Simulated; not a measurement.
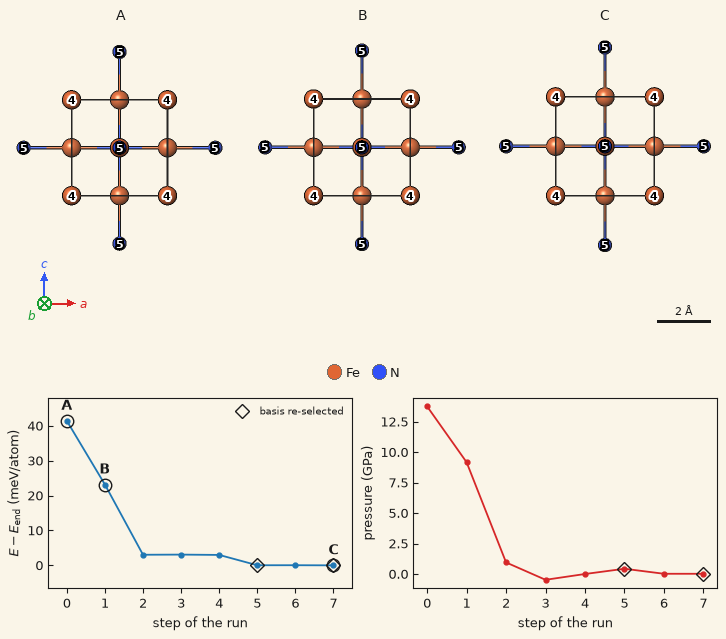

Frames of a relaxation of crystalline Fe4N (set up in Pm-3m), marked on the history of the run. Style: ball-and-stick. Shown: the cell of the calculation, along the b axis.

Case: ferromagnetic.

Theory: DFT PBE, scalar-relativistic, plane waves, PAW.

Input file:
```yaml
crystal:
  lattice:
    - [3.673673, 0.0, 0.0]
    - [0.0, 3.673673, 0.0]
    - [0.0, 0.0, 3.673673]
  atoms:
    - { symbol: Fe, position: [0.0, 0.5, 0.5], spin: 4.0 }
    - { symbol: Fe, position: [0.5, 0.5, 0.0], spin: 4.0 }
    - { symbol: Fe, position: [0.5, 0.0, 0.5], spin: 4.0 }
    - { symbol: Fe, position: [0.0, 0.0, 0.0], spin: 4.0 }
    - { symbol: "N", position: [0.5, 0.5, 0.5] }
basis:
  ecutwfc: 420
kpoints:
  mp_grid: { grid: [10, 10, 10] }
hamiltonian:
  xc: pbe
scf:
  occupations: { method: gaussian, width: 0.1 }
  lower_state_search: "off"
output:
  forces: true
  stress: true
  eigenvalues: true
  populations: true
magnetization:
  spin_polarized: true
relax:
  adjacent_minimum: "off"
  f_tol: 0.01
  max_steps: 60
  cell: { stress_tol: 0.05 }
```

Command:
```bash
dft run input.yaml --threads 1 --pin off --max-ram 2560MiB --backend cpu --events-out ev --progress --plain --runs-dir out
```

> Describe the path.

The energy falls by 41.4 meV per atom in 5 accepted moves (7 points after the start). All forces vanish by symmetry, so only the cell relaxes. The pressure goes from 13.76 to 0.02 GPa. At 2 points the geometry stayed and the basis and grid were re-selected for the new cell (energy shift of 3.0 meV per atom at most each time). The atoms keep their places relative to the cell (all moves are under 0.005 Å). The volume changes by +9.5 %, with a = b = c 3.674 → 3.786 Å (+3.1 %). Among the contacts that change: Fe1–Fe2 2.598 → 2.677 Å, Fe1–N5 1.837 → 1.893 Å. The space group stays Pm-3m (No. 221). The run took 3 min on 1 thread of AMD EPYC 7R43 64-Core Processor (Zen 3), on a shared host, peak memory 0.55 GiB. Energy changes below include the shifts from bases selected anew. From step 0 to 1: volume +2.7 %, energy −18.3 meV per atom. From step 1 to 7: volume +6.6 %, energy −23.2 meV per atom.

```json
{"step": "0", "E − E(0), meV/atom": "0.00", "pressure, GPa": "13.76", "volume, Å³/atom": "9.916", "note": ""}
{"step": "1", "E − E(0), meV/atom": "-18.26", "pressure, GPa": "9.18", "volume, Å³/atom": "10.187", "note": ""}
{"step": "2", "E − E(0), meV/atom": "-38.38", "pressure, GPa": "0.95", "volume, Å³/atom": "10.777", "note": ""}
{"step": "3", "E − E(0), meV/atom": "-38.33", "pressure, GPa": "-0.47", "volume, Å³/atom": "10.857", "note": ""}
{"step": "4", "E − E(0), meV/atom": "-38.43", "pressure, GPa": "0.00", "volume, Å³/atom": "10.830", "note": ""}
{"step": "5", "E − E(0), meV/atom": "-41.39", "pressure, GPa": "0.43", "volume, Å³/atom": "10.830", "note": "same geometry, new basis"}
{"step": "6", "E − E(0), meV/atom": "-41.38", "pressure, GPa": "0.02", "volume, Å³/atom": "10.854", "note": ""}
{"step": "7", "E − E(0), meV/atom": "-41.42", "pressure, GPa": "0.02", "volume, Å³/atom": "10.854", "note": "same geometry, new basis"}
```
